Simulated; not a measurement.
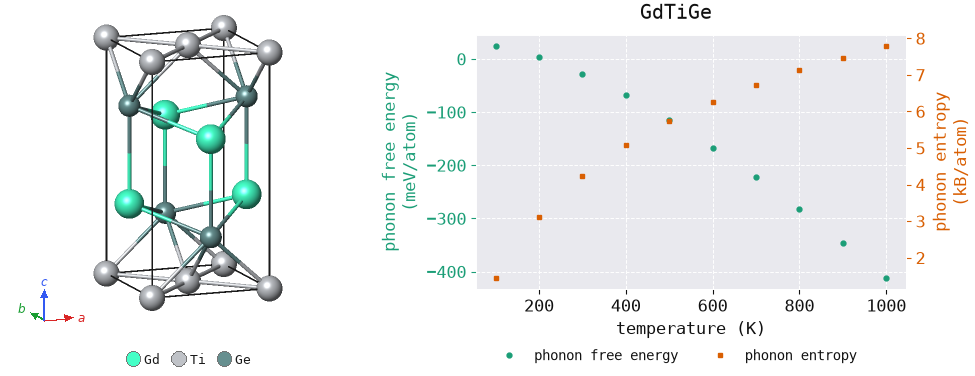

The picture above shows the phonon free energy and phonon entropy against temperature for GdTiGe, space group P4/nmm (No. 129). The conventional cell is drawn beside the plot.

Cell as given: a = 4.015 Å, b = 4.015 Å, c = 7.693 Å, α = 90.00°, β = 90.00°, γ = 90.00°; 6 atoms.

Computed with an electronic-structure code: plane-wave density functional theory, PAW datasets, Gaussian smearing 0.15 eV: harmonic lattice thermodynamics at fixed volume from displacements in the supercell given; kB is Boltzmann's constant. Level: PBEsol, collinear spin. The state reached is ferromagnetic.

- PAW set: soft_2
- wave cutoff: 420 eV
- k mesh of unit cell: 8×8×6
- supercell: (2, 2, 1)

Q: What does the phonon free energy do across the range?

A: It falls from 24 meV/atom at temperature 100 K to −411 meV/atom at 1000 K.

Q: How does the phonon entropy vary with temperature?

A: It rises from 1.456 kB/atom at temperature 100 K to 7.785 kB/atom at 1000 K.

Q: What does the calculation give for the zero point phonon energy?

A: 28.6 meV/atom.

Note: a metal or a gap under 0.1 eV, low and unstable modes depend on mesh and smearing.

The PBEsol phonon run behind this needed 17 min of wall time on 4 threads of Intel Xeon 6975P-C (Granite Rapids), with a peak memory of 6.8 GiB. Command: `dft run input.yaml --threads 4 --pin off --max-ram 8192MiB --backend cpu --events-out ev --progress --plain --runs-dir out`. The host was shared, so the time is rough. The program was a development build.
